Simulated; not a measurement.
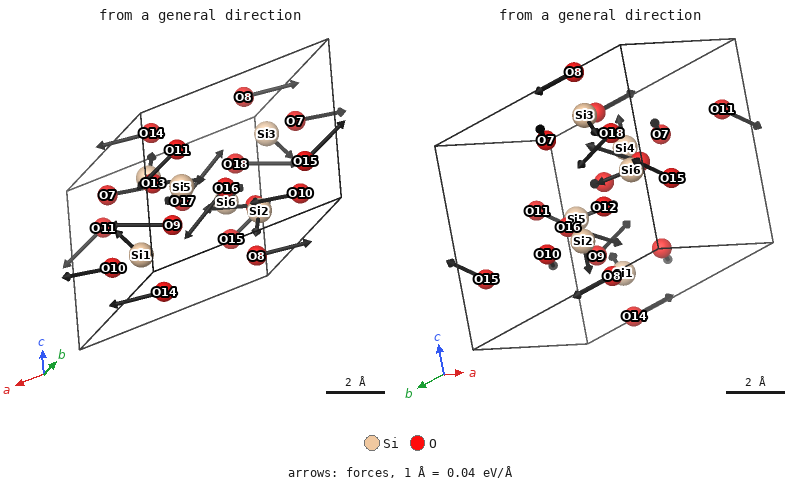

This spheres-only model is shown from two general directions. The cell (the run's own, in a reduced setting) is outlined; an atom on or near a face, edge or corner is repeated at each equivalent position. The arrows are the computed forces on the atoms.

System: SiO2. Level of theory and settings: DFT LDA, scalar-relativistic, plane waves, PAW, plane waves up to 420 eV, k-points about 0.18 Å⁻¹ apart, Gaussian smearing of 0.02 eV, no spin polarisation.

Would an optimiser stop at this geometry?

Answer. No. The atoms still feel forces of up to about 0.079 eV/Å, above a usual threshold of 0.01 to 0.03 eV/Å.

The model was built from a structure listed in the Materials Project. Earlier steps of the study, as a rule a relaxation of our own, may have changed the cell and positions, so they can lie some per cent off the listed ones. It was run through an electronic-structure code as a DFT input.

The LDA single point behind this (18 atoms in its input) took 8.8 s of wall time on 4 threads of Intel Xeon 6975P-C (Granite Rapids), with a peak memory of 1.1 GiB. The host was shared, so the time is rough. The program was a development build.
